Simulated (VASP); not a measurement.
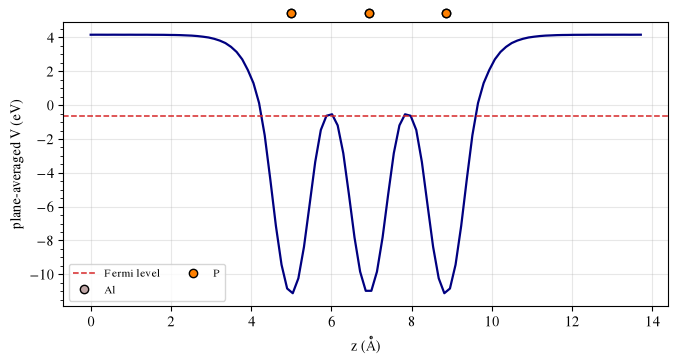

Figure. AlP (slab). Plane average of the electrostatic potential (local pseudopotential plus Hartree) felt by an electron across the slab. Circles mark the heights of the atoms.

Not relaxed (largest force 2.0 eV/Å).

All numbers below come from Kohn-Sham DFT of a periodic cell, LDA, VASP PAW LDA potentials, recommended (VASP).

```
Al P
1.0
     5.45100    0.00000    0.00000
     0.00000    3.85444    0.00000
     0.00000    0.00000   13.85444
Al P
3 3
Direct
  0.50000 0.50000 0.36090
  0.00000 0.00000 0.50000
  0.50000 0.50000 0.63910
  0.75000 0.00000 0.36090
  0.25000 0.50000 0.50000
  0.75000 0.00000 0.63910
```

How far above the Fermi level of the calculation is the vacuum level?

4.8 eV.

How thick is the slab, and how wide the vacuum?

The outermost nuclei are 3.9 Å apart, in 3 atomic planes; the rest of the cell's height, 10.0 Å, is vacuum.

Time and hardware: the VASP run behind this needed 15 s of wall time on 2 MPI ranks of Intel Xeon Platinum 8259CL (Skylake/Cascade Lake). Command: `mpirun -np 2 vasp_std > vasp.out`. The host was shared with other jobs, which can slow a run.
